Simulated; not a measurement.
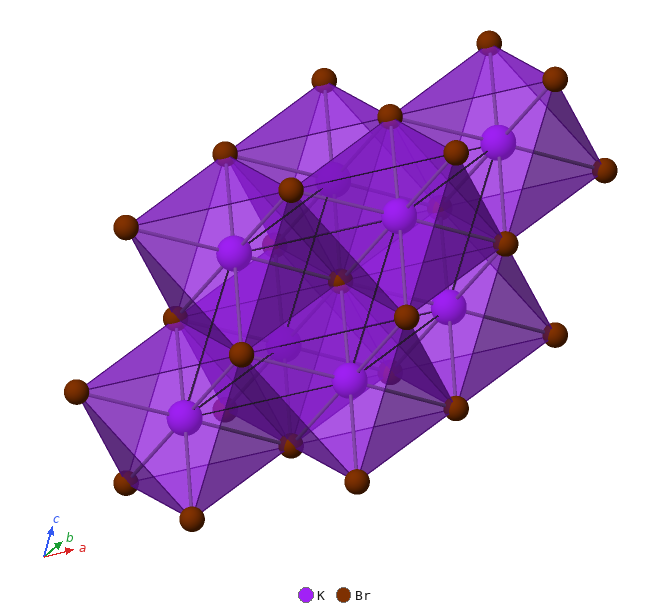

Polyhedral representation of a periodic structure, projected from a general direction. Atoms at the boundary of the simulation cell (the box) are drawn once for each face, edge or corner they touch. Some atoms of the next cells are drawn as well.

This input was run:
```yaml
crystal:
  lattice:
    - [0.0, 3.2925, 3.2925]
    - [3.2925, 0.0, 3.2925]
    - [3.2925, 3.2925, 0.0]
  atoms:
    - { symbol: K, position: [0.006833713, -0.006833713, 0.006833713] }
    - { symbol: Br, position: [0.5, 0.5, 0.5] }
basis:
  ecutwfc: 420
kpoints:
  mp_grid: { grid: [6, 6, 6] }
hamiltonian:
  xc: pbe
scf:
  occupations: { method: gaussian, width: 0.02 }
output:
  forces: true
  stress: true
  eigenvalues: true
```
Run as:
```sh
dft run input.yaml --threads 1 --pin off --max-ram 1331MiB --backend cpu --events-out ev --progress --plain --runs-dir out
```

Run with an electronic-structure code, DFT PBE, scalar-relativistic, plane waves, PAW and these settings: a basis cut at 420 eV, the zone sampled with 6×6×6 points, Gaussian smearing of 0.02 eV, no spin polarisation.

What does the calculation say: metal or gapped?

Answer. An insulator at this level, with a gap of 4.45 eV on the k-mesh (the true edges may lie between mesh points, so the gap can be somewhat smaller).

Give the pressure and its sign.

Answer. The computed pressure is 0.8 GPa (compressed: it would expand).

Its origin is a structure as deposited in the Crystallography Open Database. The cell was then strained or its atoms displaced on purpose. It was the input of a calculation with the program.

Timing: the PBE single point behind this (2 atoms in its input) took 4.3 s (wall time) on one thread (processor not recorded). The program was a development build.
